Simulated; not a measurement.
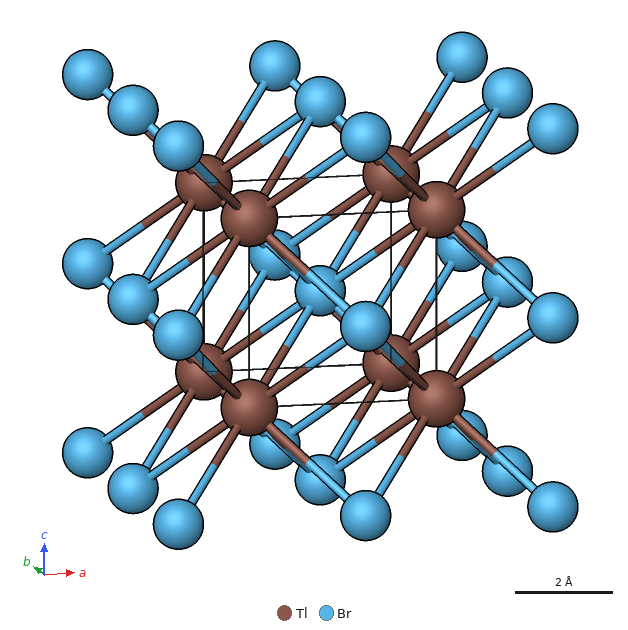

The figure gives a ball-and-stick picture of the atoms, viewed slightly off an axis. The parallelepiped is the conventional unit cell. Some atoms of the next cells are drawn as well. Cell: a = 3.98 Å, b = 3.98 Å, c = 3.98 Å, α = 90.00°, β = 90.00°, γ = 90.00°.

The cell started as a structure as deposited in the Crystallography Open Database. Earlier steps of the study may have refined or changed the cell and positions. It was run through an electronic-structure code as a DFT input.

Q: Caption:

A: The solid is TlBr. Space group: Pm-3m (No. 221). Lattice: primitive cubic. The structure is of the kind named caesium chloride (CsCl, B2) type. With Z = 1, the cell contains 1 Tl, 1 Br. Around each Tl lie eight Br in a cubic arrangement at about 3.4 Å. Around each Br lie eight Tl in a cubic arrangement at about 3.4 Å. The bonds build a three-dimensional framework.

Level of theory and settings: DFT PBE+D3(BJ), scalar-relativistic, plane waves, PAW, 420 eV cutoff, k-points on an 8×8×8 grid, Gaussian smearing of 0.02 eV, no spin polarisation.

Q: Is the electronic structure metallic or gapped?

A: A semiconductor at this level, with a gap of 1.86 eV, direct.

Q: List the Bader charges.

A: Tl +0.65 e; Br -0.65 e.

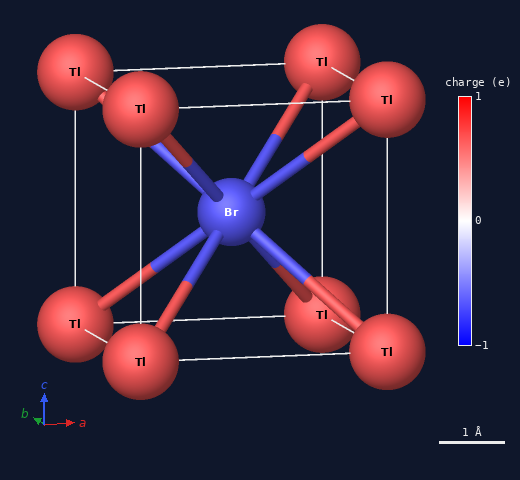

The atoms coloured by those charges. The run's cell of 2 atoms is drawn.

Q: Is this an equilibrium geometry for the method given?

A: Yes. All forces vanish to within 0.01 eV/Å. The pressure is 0.0 GPa, close to zero.

Run time: the PBE+D3(BJ) single point behind this (2 atoms in its input) needed 12 s on one thread of Intel Xeon 6975P-C (Granite Rapids). Command: `dft run input.yaml --threads 1 --pin off --max-ram 2560MiB --backend cpu --events-out ev --progress --plain --runs-dir out`. The host was shared, so the time is rough. The program was a development build.
